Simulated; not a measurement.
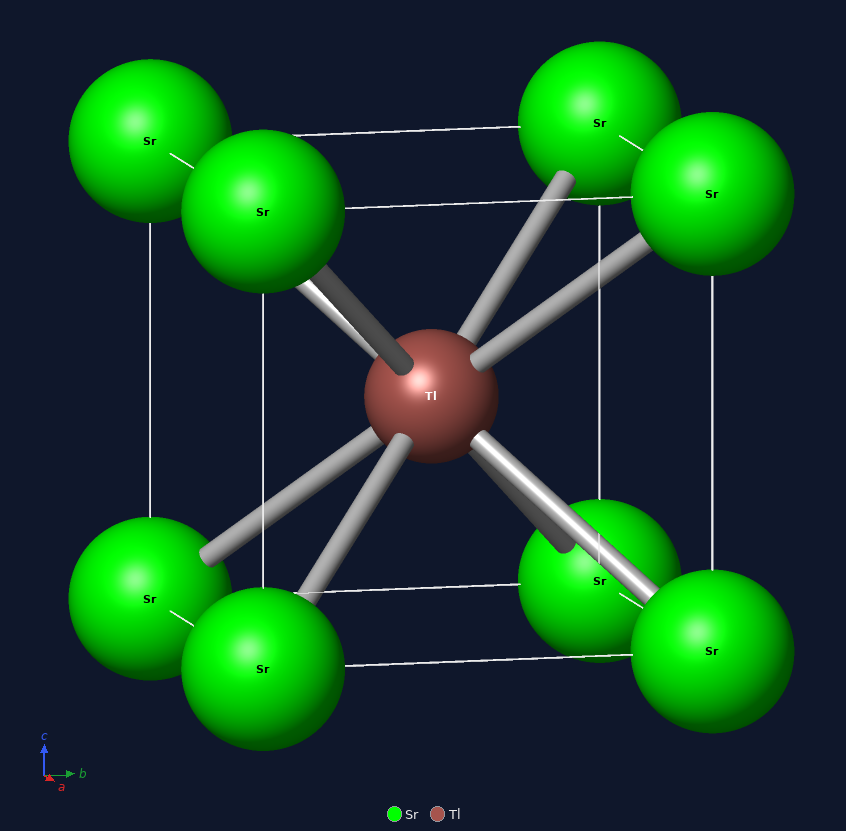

The crystal in a ball-and-stick representation, seen slightly off an axis. Lines trace the edges of the conventional unit cell. Cell: a = 4.11 Å, b = 4.11 Å, c = 4.11 Å, α = 90.00°, β = 90.00°, γ = 90.00°.

Provenance: a structure as deposited in the Crystallography Open Database. Earlier steps of the study may have refined or changed the cell and positions. It went into a calculation with the program.

> Explain the picture.

The structure is one of SrTl. The structure has Pm-3m (No. 221) symmetry and a primitive cubic lattice. Prototype: caesium chloride (CsCl, B2) type. The cell comprises 1 formula unit: 1 Sr, 1 Tl. Sr is linked to eight Tl in a cubic arrangement at about 3.6 Å. Tl is coordinated by eight Sr in a cubic arrangement at about 3.6 Å. The bonds build a three-dimensional framework.

Setup: unnamed code, DFT PBE, scalar-relativistic, plane waves, PAW; wavefunction cutoff 420 eV, k-point mesh 10×10×10, Gaussian smearing of 0.1 eV, no spin polarisation.

> Is the electronic structure metallic or gapped?

No gap: in this calculation bands cross the Fermi level.

> What are the atomic charges by Bader's partition?

Sr +1.21 e; Tl -1.21 e.

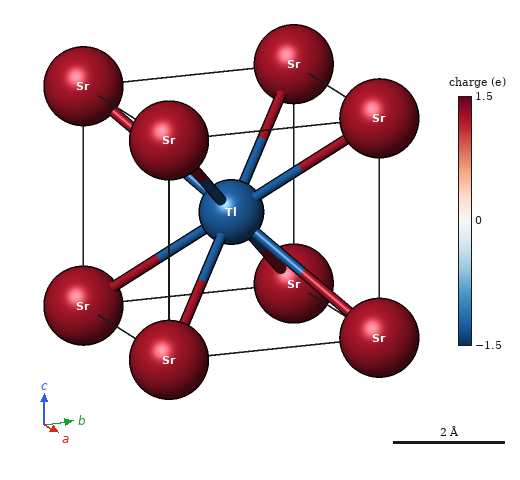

The atoms coloured by those charges. The run's cell of 2 atoms is drawn.

> Is the structure relaxed at this level of theory?

Yes. All forces vanish to within 0.01 eV/Å. The pressure is 0.0 GPa, close to zero.

Cost: the PBE single point behind this (2 atoms in its input) took 40 s of wall time on one thread of Intel Xeon at 2.5 GHz (Skylake/Cascade Lake), with a peak memory of 0.39 GiB. Command: `dft run input.yaml --threads 1 --pin off --max-ram 2560MiB --backend cpu --events-out ev --progress --plain --runs-dir out`. The host was shared with other jobs. The program was a development build.
